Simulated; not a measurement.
**Single-point calculation, with input and output: GeSe (part 1 of 2)**

System: GeSe (slab, 8 atoms in the cell).
Method: DFT PBE+D3(BJ), scalar-relativistic, plane waves, PAW, PAW set soft_1, no spin polarisation.

The structure derives from an entry of the Crystallography Open Database. Figures and captions count atoms from 1; the log counts them from 0 in places.

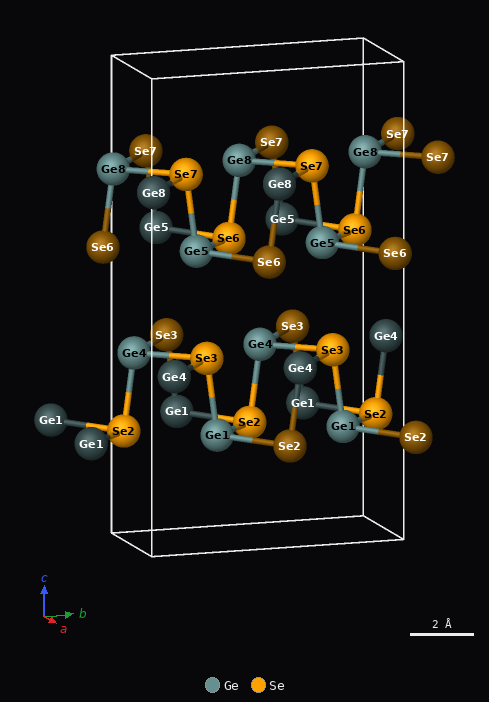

The input geometry (ball-and-stick view of the 1 × 2 repeat of the cell, with the vacuum cut short, seen slightly off an axis; neighbours outside the cell are drawn fainter; atoms are numbered from 1 in the order of the input). Near neighbours in the crystal (not all of them lie inside the picture): Ge has 3 Se at 2.54 to 2.66 Å; Se has 3 Ge at 2.54 to 2.66 Å.

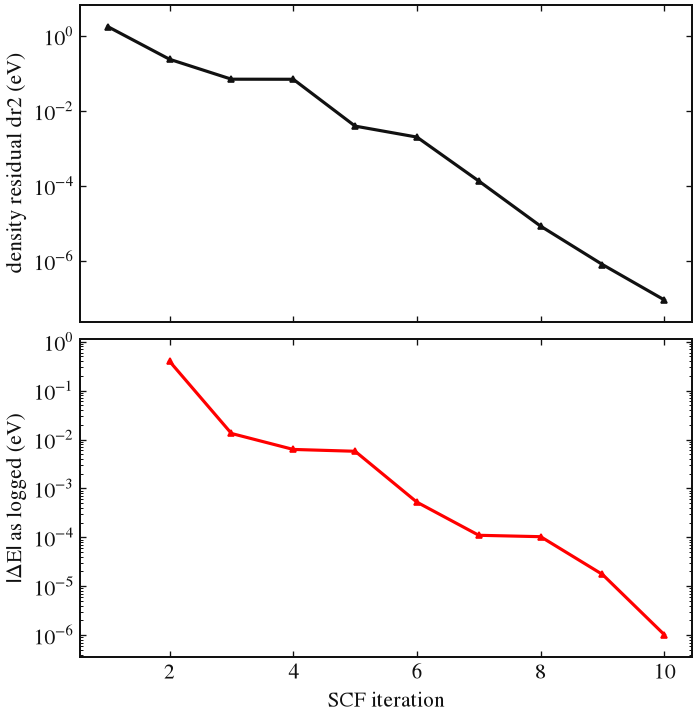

Convergence of the self-consistent field: density residual dr2 and size of the energy change against the SCF iteration. The residual falls at every step.

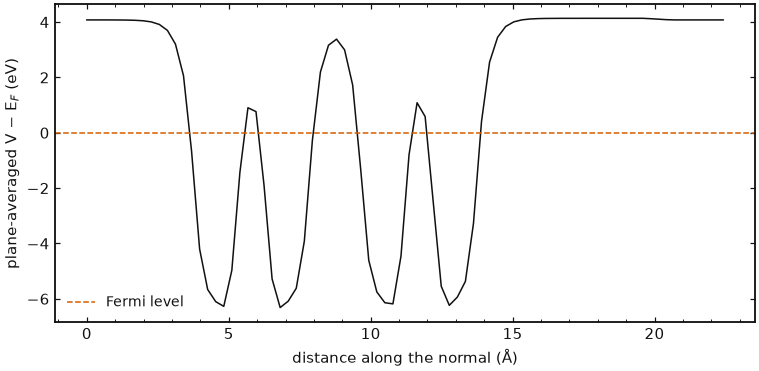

Plane average of the electrostatic potential energy of an electron across the cell, from the Fermi level. The vacuum level lies 4.14 eV above the Fermi level on the upper side and 4.08 eV on the lower.

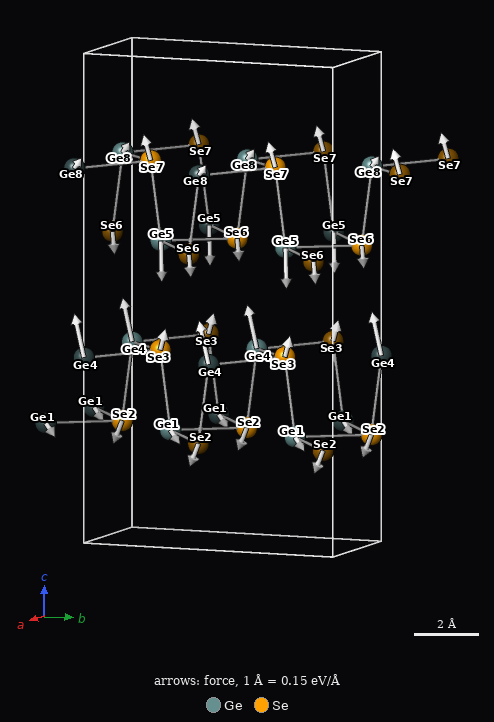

Forces on the atoms as white arrows (ball-and-stick view of the 1 × 2 repeat of the cell, with the vacuum cut short, seen slightly off an axis; neighbours outside the cell are drawn fainter; atoms are numbered from 1 in the order of the input). The largest act on Ge4 (0.22 eV/Å); Ge5 (0.20 eV/Å); Se2, Se7 (0.13 eV/Å); Se6 (0.12 eV/Å), among others. The geometry is not a stationary point of this energy.

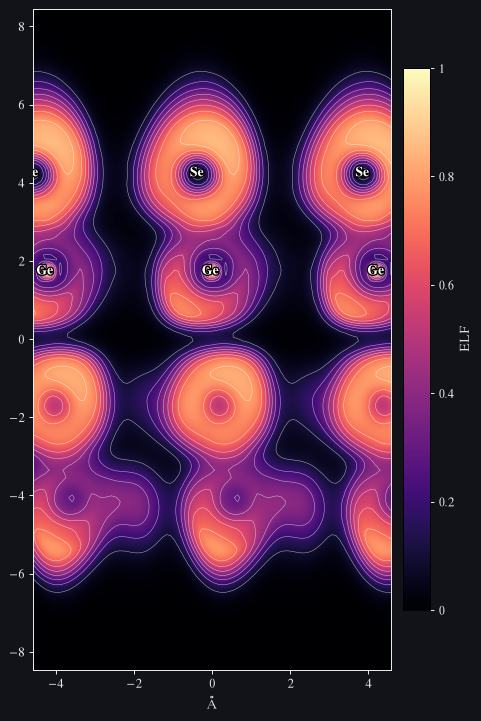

ELF on the (100) plane of the calculation cell, a cut from vacuum to vacuum. Ge–Se (2.54 Å): the ELF is about 0.70 at the midpoint. The strong features right at Ge lie inside the PAW spheres (semicore, d or f shells) and say nothing about bonding. The fields are those of the smooth PAW valence density.

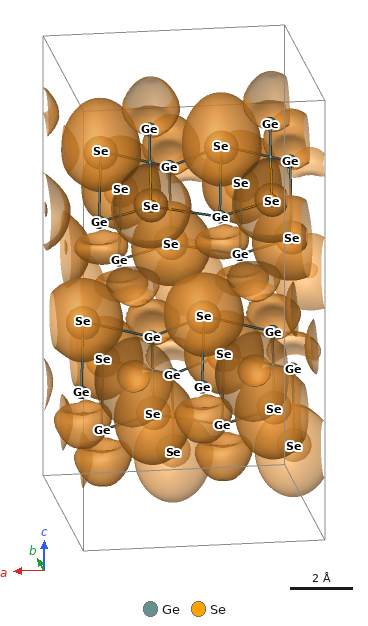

Isosurface of the electron localisation function at 0.6 (orange), seen at an oblique angle. Core shells and regions of very low density are left out. Sticks mark near contacts. Counts are for one cell; the picture repeats the cell along the surface. Along the contacts the grid gives the following. Ge–Se (2.54 Å): the ELF is about 0.70 at the midpoint. Ge–Se (2.66 Å): the ELF is about 0.60 at the midpoint.

The input and output of the run follow.

Input file:
```yaml
crystal:
  lattice:
    - [3.9628572388, 0.0, 0.0]
    - [0.0, 4.2334888418, 0.0]
    - [0.0, 0.0, 22.7020383865]
  atoms:
    - { symbol: Ge, position: [0.75, 0.5989649116, 0.2021365129] }
    - { symbol: Se, position: [0.25, 0.017485733, 0.1982200859] }
    - { symbol: Se, position: [0.75, 0.517485733, 0.3127921411] }
    - { symbol: Ge, position: [0.25, 0.0989649116, 0.3088757141] }
    - { symbol: Ge, position: [1.625, 1.4739649116, 0.4625104535] }
    - { symbol: Se, position: [1.125, 0.892485733, 0.4585940265] }
    - { symbol: Se, position: [1.625, 1.392485733, 0.5731660816] }
    - { symbol: Ge, position: [1.125, 0.9739649116, 0.5692496546] }
basis:
  ecutwfc: 420
kpoints:
  mp_grid: { grid: [7, 6, 1] }
hamiltonian:
  xc: pbe
  pseudopotentials: { kind: paw, paw: { folder: soft_1 } }
  dispersion: d3bj
scf:
  occupations: { method: gaussian, width: 0.05 }
output:
  forces: true
  eigenvalues: true
  write_density: true
  write_potential: true
  elf: true
  volumetric_format: npy
efield:
  axis: 3
  dipole_correction: true
  ramp_width: 0.04
```

Launch command:
```bash
dft run input.yaml --threads 2 --pin off --max-ram 6144MiB --backend cpu --events-out ev --progress --plain --runs-dir out
```

The program's output:
```
Engine: dft, x86_64-unknown-linux-gnu
Pseudopotentials: kind: paw
Pseudopotential: Ge, paw, valence charge 14, recommended cutoff 420 eV (normal), [file]
Pseudopotential: Se, paw, valence charge 16, recommended cutoff 420 eV (normal), [file]
Functional definition: PBE
  parameter kappa = 0.804
  parameter beta = 0.06672455060314922
  exchange = pbe_x(kappa = kappa, mu = beta*pi^2/3)
  correlation = pbe_c(beta = beta)
Crystal: 8 atoms, lattice volume = 380.866 Å³
Basis set: ecut = 420 eV, 7421 PW (Γ), exchange–correlation on 54×60×320 points (8 copies of the dense FFT grid, shifted against one another)
Bands: 72, of which v1, the nominal top of the filled ones, is band 60 counted from 1 (59 counted from 0)
Symmetry: 1 space group operations
Space group: P1 (ITA 1), of the structure as read, at distance tolerance 7.2e-5 Å
k-points: 22 of 42 (time reversal used)
Non-local potential: Ge, projectors of the file, l = 0: 2, l = 1: 2, l = 2: 3, l = 3: 1
Non-local potential: Se, projectors of the file, l = 0: 2, l = 1: 2, l = 2: 3, l = 3: 1
PAW form: soft (Blöchl's): semilocal exchange-correlation on the pseudo side does not see the compensation charge
PAW one-centre angular grid: Ge, 590 points (default); XC on 64 Gauss nodes
PAW one-centre angular grid: Se, 590 points (default); XC on 64 Gauss nodes
Initial density: superposition of atomic densities (neutral atoms: chi_scale 0, normalization atom)
Initial wavefunctions: pseudopotential atomic-orbital guess
Functional: x = pbe(κ = 0.804, μ = 0.2195149727645171), c = pbe(β = 0.06672455060314922)
iter 1 solved again at ethr=1.49e-3 eV; its pass at ethr=3.10e-3 eV (dr2=1.79e0 eV) is discarded
```

The PBE+D3(BJ) single point behind this (8 atoms in its input) needed 34 s (wall time) on 2 threads of Intel Xeon Platinum 8488C (Sapphire Rapids), with a peak memory of 0.9 GiB. The host was shared, and the program was a development build.
